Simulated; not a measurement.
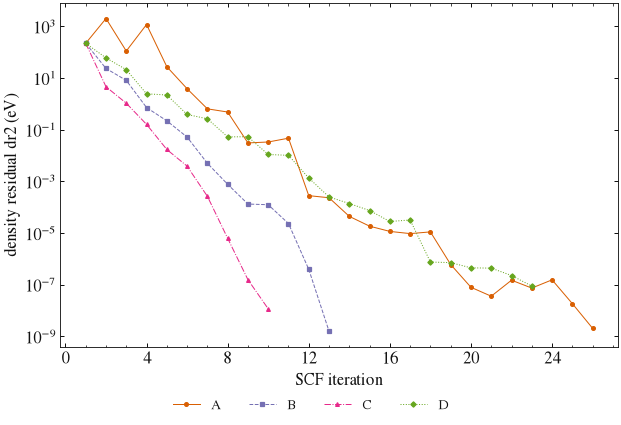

Convergence of one system under several settings.
System: KMnF$_{3}$ (Pm-3m, 5 atoms in the cell).
Method: DFT, PBEsol+U, PAW, plane waves, scalar-relativistic; cutoff 420 eV, 5×5×5 k-mesh, Fermi–Dirac smearing of 0.1 eV, collinear spins, U = 4.3 eV on Mn d.

A: Anderson, beta 1.0, history 4, no preconditioner
B: MSR1 mixing, preconditioner ldos
C: default SCF settings
D: Anderson, beta 0.02, history 8, no preconditioner

Question: How did each run end?

Answer: Run C converged in 10 iterations. Run B converged in 13 iterations. Run D converged in 23 iterations. Run A converged in 26 iterations.

Question: Which setting needs the fewest iterations here?

Answer: Run C (default SCF settings), with 10 against 13 for the next.

The converged runs agree in energy within 1 meV per atom.

Time and hardware: 4 timed runs behind this (inputs of 5 atoms) needed 2.3 to 4.8 s of wall time each, on 2 threads of Arm Neoverse V2. The hosts were shared, and the program was a development build.
